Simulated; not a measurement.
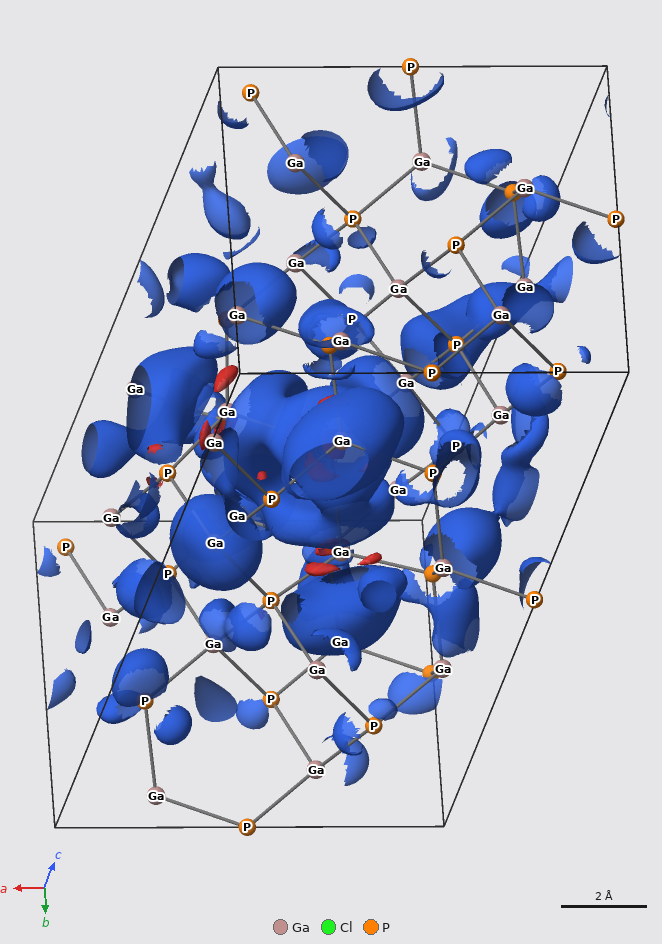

Cl on a phosphorus site in GaP (48-site supercell, charge +1 at the neutral defect's positions). Change of density from the neutral defect, for each electron removed, positive where density is lost: blue surfaces at +0.002 and red ones at −0.002 1/Å³, in the supercell (defect at the centre) seen at an oblique angle (the regions close to the nuclei are left out). Cores are masked to 0.8 Å (Ga), 0.7 Å (Cl) and 0.8 Å (P).

Host space group P6_3mc; k mesh 2×2×2, Gaussian smearing of 0.05 eV; spin-polarised; the charge is compensated by a uniform background, with no correction for the cell's size. The host cell comes from a database of computed structures, not from a measurement. Periodic copies of the defect are only 9.2 Å apart, so its states may overlap. The defect started at one place with small seeded moments; other sites and spin states weren't tried.

Theory: DFT PBE, scalar-relativistic, plane waves, PAW.

In a PAW calculation such maps are meaningful between the atoms, not at the nuclei.

Question: Does the defect hold the charge?

Answer: The map is the change of the whole density, so it holds the host's screening as well as the carrier: about 15 % of it stands above the even share that like atoms far from the site hold, and about 15 % lies on the five atoms within 2.7 Å of the site, out of 48. Shares are sums over atomic cells sized by the Bader volumes. Neither charge state keeps a moment in this calculation; in the one with an odd electron count both spins share partly filled bands, which isn't shown to be the ground state. The charged cell has no gap at its Fermi level and the moment changes by less than the charge: the charge is exchanged largely with partly filled bands or levels, so in this small cell it isn't a clean charge state of the defect, whatever the isolated defect does. The neutral cell has no gap at its Fermi level: its highest electrons sit in a partly filled band, so moments needn't be whole; PBE's narrow gaps, its spreading of carriers and the small cell can add to this.

Run times: 4 timed runs behind this (inputs of 48 atoms) took 6 s to 1.9 min of wall time each, on 8 threads of Intel Xeon 6975P-C (Granite Rapids). Launch command: `dft run input.yaml --threads 8 --pin off --max-ram 16384MiB --backend cpu --events-out ev --progress --plain --runs-dir out`. The machines were shared with other jobs. The program was a development build.
